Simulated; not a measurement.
A series of calculations on GaN

Part 1: Scan

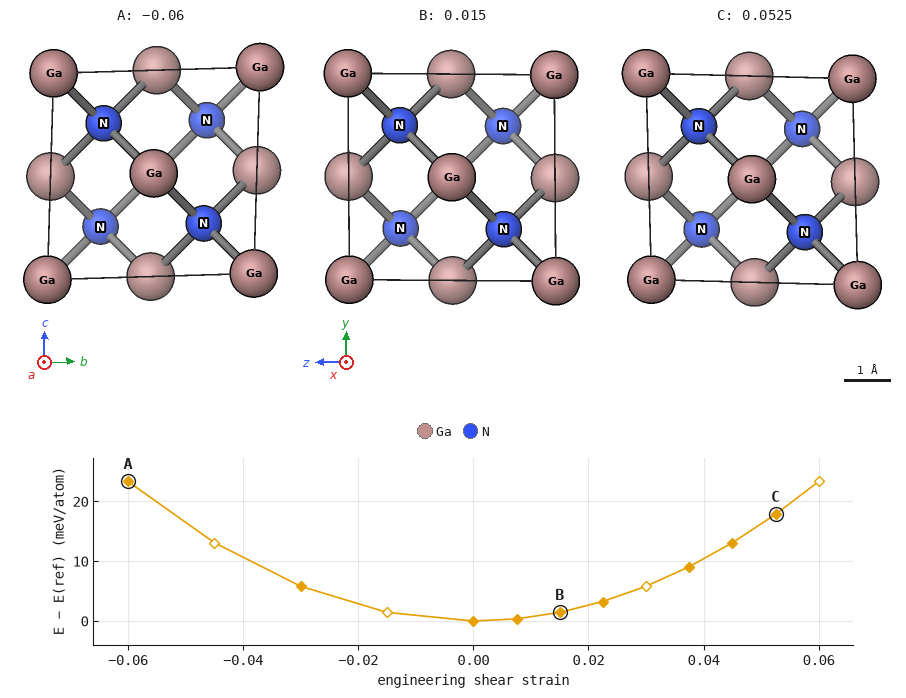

Energy scan for crystalline GaN (F-43m), in which the cell is strained in shear in the yz plane, with the atoms kept at their fractional coordinates. x, y and z are the Cartesian axes of the input. The lettered frames are marked on the plot. Hollow markers are points alike by symmetry, not computed again. A ball-and-stick model of the conventional cell (4 times the calculation's cell), seen along the a axis. Lengths and directions refer to the drawn axes.

The calculation used DFT PBE, scalar-relativistic, plane waves, PAW. Set-up: plane-wave cutoff 420 eV; k-point mesh 10 × 10 × 10; occupations gaussian; smearing width 0.05 eV; no spin polarisation. Energies (free energies at the smearing named) are counted from the relaxed crystal.

**What does the scan show?**

The lowest computed point lies at the strain 0.00 (0.0 meV/atom). At the ends of the scan the energy is 23.4 meV/atom (−0.06) and 23.4 meV/atom (0.06). The curvature at zero strain, (1/V) d²E/dε², is about 180 GPa; it is C₄₄ with clamped ions. The distortion takes the space group from F-43m to Imm2. At the strain −0.06 the cell of the drawing goes b 4.548 → 4.551 Å, c 4.548 → 4.551 Å, α 90.0° → 86.6°.

Part 2: Scan

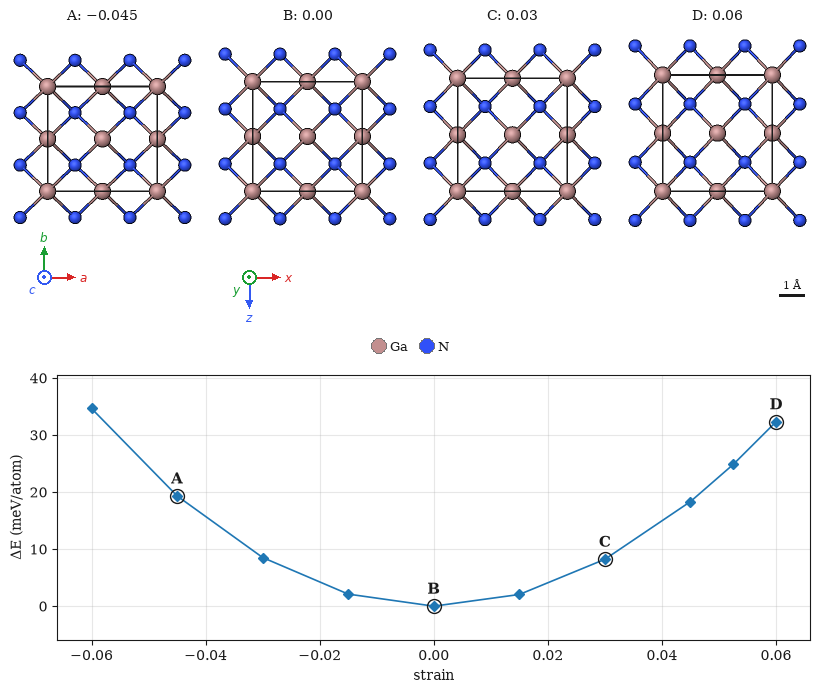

Energy scan for crystalline GaN (F-43m), in which the cell is strained along z alone, with the atoms kept at their fractional coordinates. x, y and z are the Cartesian axes of the input. The lettered frames are marked on the plot. The picture is a ball-and-stick view of the conventional cell (4 times the calculation's cell), seen along the c axis. Lengths and directions refer to the drawn axes.

Method: DFT PBE, scalar-relativistic, plane waves, PAW. Set-up: plane-wave cutoff 420 eV; k-point mesh 10 × 10 × 10; occupations gaussian; smearing width 0.05 eV; no spin polarisation. Energies (free energies at the smearing named) are counted from the relaxed crystal.

Read off the main features of the energy profile.

Of the computed points the lowest is at the strain 0.00, 0.0 meV/atom. The end points stand at 34.6 meV/atom (−0.06) and 32.3 meV/atom (0.06). The curvature at zero strain, (1/V) d²E/dε², is about 250 GPa; it is C₃₃ with clamped ions. The distortion takes the space group from F-43m to I-4m2. At the strain −0.06 the cell of the drawing goes b 4.548 → 4.276 Å.

Part 3: Softest mode

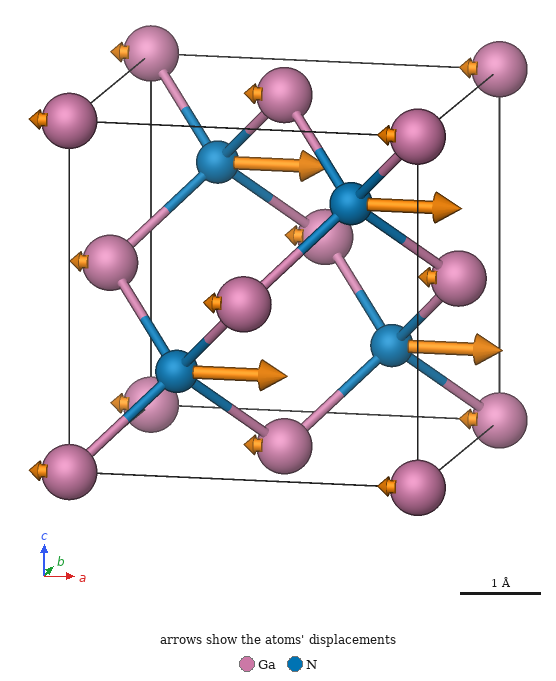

The lowest optical mode of crystalline GaN relaxed at −1 GPa, space group F-43m (No. 216), at the zone centre. The orange arrows are the displacements of the atoms (eigenvector over the root of the mass), of arbitrary overall length and sign. A ball-and-stick model of the conventional cell (4 times the calculation's cell), seen slightly off an axis. Lengths and directions refer to the drawn axes.

These are results of DFT PBEsol, scalar-relativistic, plane waves, PAW, not measurements. (plane-wave cutoff 420 eV; k-point mesh 10 × 10 × 10; occupations fixed; target pressure -1 GPa; no spin polarisation)

Frequencies are those without the non-analytic (LO–TO) term.

### Is the structure stable against all modes at this point?

Yes: this softest mode has a real frequency, and so have all others here. That speaks for this wave vector alone: the rest of the zone isn't judged here. This is the T₂ mode (triply degenerate; one member of the set is drawn) at 532 cm⁻¹, the only optical level, infrared- and Raman-active by symmetry. The N sublattice moves against the Ga sublattice, along a; the kinetic energy is shared as N 83 %, Ga 17 %. Its infrared intensity is 42 (D/Å)²/amu for the set. The value is the transverse one; the longitudinal partner lies at 707 cm⁻¹.

Wall-clock times, where recorded: PBE single point (18 runs, 2 atoms), 0.84 to 3.6 s each on one thread of Intel Xeon 6975P-C (Granite Rapids); PBEsol phonon run, 94 s on one thread of Intel Xeon at 2.5 GHz (Skylake/Cascade Lake). Launch command of the longest: `dft run input.yaml --threads 1 --pin off --max-ram 3072MiB --backend cpu --events-out ev --progress --plain --runs-dir out`. This isn't a like-for-like benchmark. The hosts were shared, so the times are rough. The program was a development build.
